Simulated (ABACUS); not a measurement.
## Sn$_{2}$Pt: 7 runs along one coordinate

System: Sn$_{2}$Pt (Fm-3m, 3 atoms in the cell).
Method: Kohn-Sham DFT of a periodic cell, PBEsol, PseudoDojo NC SR 0.4.1 PBEsol standard, no spin polarisation (ABACUS 3.10.1).

The 7 runs differ only in the geometry, by an even scaling of the cell at fixed fractional positions. The structure derives from an entry of the Crystallography Open Database.

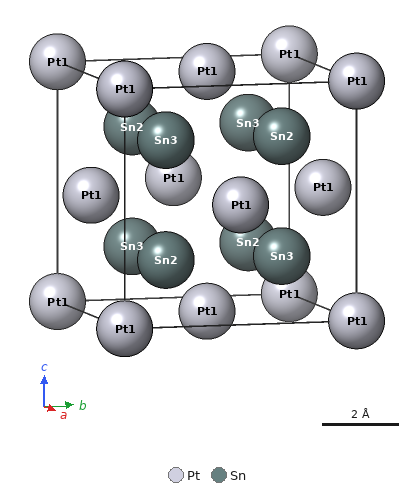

Figure 1. The structure of run 4 (spheres-only view of the cell 4 times as large as that of the calculation, set on its symmetry axes, seen slightly off an axis; atoms are numbered from 1 in the order of the input). An atom can appear more than once, as a periodic image.

**Input file of run 4**
```
INPUT_PARAMETERS
suffix              Sn2Pt
calculation         scf
basis_type          pw
pseudo_dir          ./
symmetry            1
dft_functional      pbesol
ecutwfc             84
pseudo_rcut         7
nspin               1
nbands              28
ks_solver           dav
smearing_method     fd
smearing_sigma      0.00367493
scf_thr             1e-08
scf_nmax            100
mixing_type         broyden
mixing_beta         0.7
cal_force           1
cal_stress          1
kpar                4
```

**File STRU of run 4**
```
ATOMIC_SPECIES
Pt 195.0840 Pt.upf
Sn 118.7100 Sn.upf

LATTICE_CONSTANT
1.8897261246

LATTICE_VECTORS
0.0000000000 3.2125000000 3.2125000000
3.2125000000 0.0000000000 3.2125000000
3.2125000000 3.2125000000 0.0000000000

ATOMIC_POSITIONS
Direct

Pt
0.0
1
0.0000000000 0.0000000000 0.0000000000 1 1 1

Sn
0.0
2
0.7500000000 0.7500000000 0.7500000000 1 1 1
0.2500000000 0.2500000000 0.2500000000 1 1 1
```

**File KPT of run 4**
```
K_POINTS
0
Gamma
7 7 7 0 0 0
```

Command:
```bash
OMP_NUM_THREADS=1 mpirun -np 4 abacus > log
```

Run 5 differs from it as follows:
```diff
-0.0000000000 3.2125000000 3.2125000000
-3.2125000000 0.0000000000 3.2125000000
-3.2125000000 3.2125000000 0.0000000000
+0.0000000000 3.2337754545 3.2337754545
+3.2337754545 0.0000000000 3.2337754545
+3.2337754545 3.2337754545 0.0000000000
```

**Results, with one run withheld**

```tsv
run	volume per atom (Å³)	free energy per atom, from the lowest run given (meV)	pressure (GPa)
1	20.776	50.32	10.61
2	21.218	25.52	7.42
3	21.660	9.03	4.57
4	22.102	0.00	2.02
5	22.544	?	?
6	22.986	1.14	−2.27
7	23.428	9.89	−4.06
```

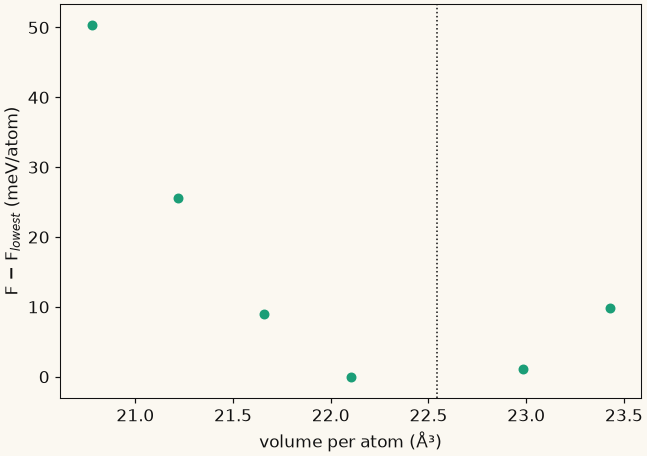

Figure 2. Free energy per atom of the runs given; the dotted line marks run 5.

What should run 5 give?

A cubic polynomial in V^(−2/3) (the Birch–Murnaghan form), fitted to the 6 runs given, misses them by at most 0.02 meV per atom. With x = V^(−2/3) − 0.12738 Å⁻², it reads F = 1.5394 + 4213.2 x + 1.1274e+06 x² + 3.8289e+06 x³ (meV per atom). At run 5 it gives −2.38 meV per atom, and the run itself gives −2.38. The slope of the fit gives a pressure −dF/dV of −0.24 GPa there, and the run prints −0.25 GPa. The fit has its minimum at 22.494 Å³ per atom, where V d²F/dV² gives 110 GPa: the bulk modulus at this level, since symmetry fixes the shape and the positions.

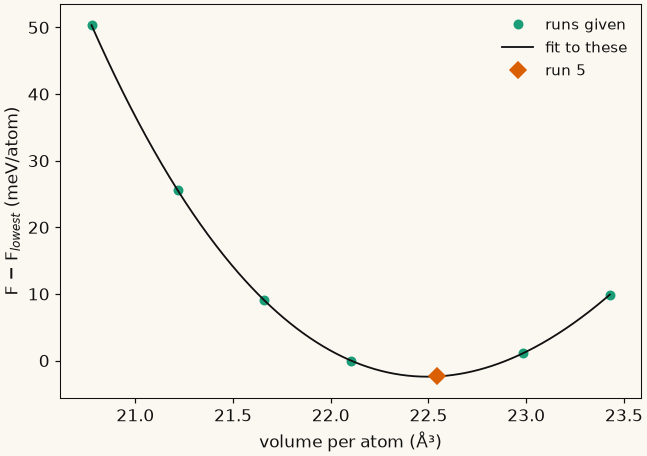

Figure 3. The fit and the withheld run.

**Some lines of the output (run 5)**
```
[...]
                          Volume (Bohr^3) = 456.411
                             Volume (A^3) = 67.6331
 E_Fermi        1.0727136598         14.5950180953
 E_Fermi        1.0472627169         14.2487402530
 E_Fermi        1.0628769480         14.4611827657
 E_Fermi        1.0609396874         14.4348249829
 E_Fermi        1.0614351993         14.4415667688
 E_Fermi        1.0615258869         14.4428006368
 E_KS(sigma->0) -575.7348519157      -7833.2745232392
 E_Fermi        1.0615740744         14.4434562607
 final etot is -7833.279435 eV
 EFERMI = 14.443456261 eV
 TOTAL-PRESSURE: -2.525843 KBAR
 !FINAL_ETOT_IS -7833.2794349512796543 eV
```

Notes: Spin–orbit coupling is left out, which matters for Pt.

Time and hardware: 7 timed runs behind this (PBEsol equation of state; inputs of 3 atoms) needed 25 to 50 s of wall time each (median 42 s), on 4 MPI ranks of AMD EPYC 7R43 (Zen 3). The hosts were shared, so the times are rough.
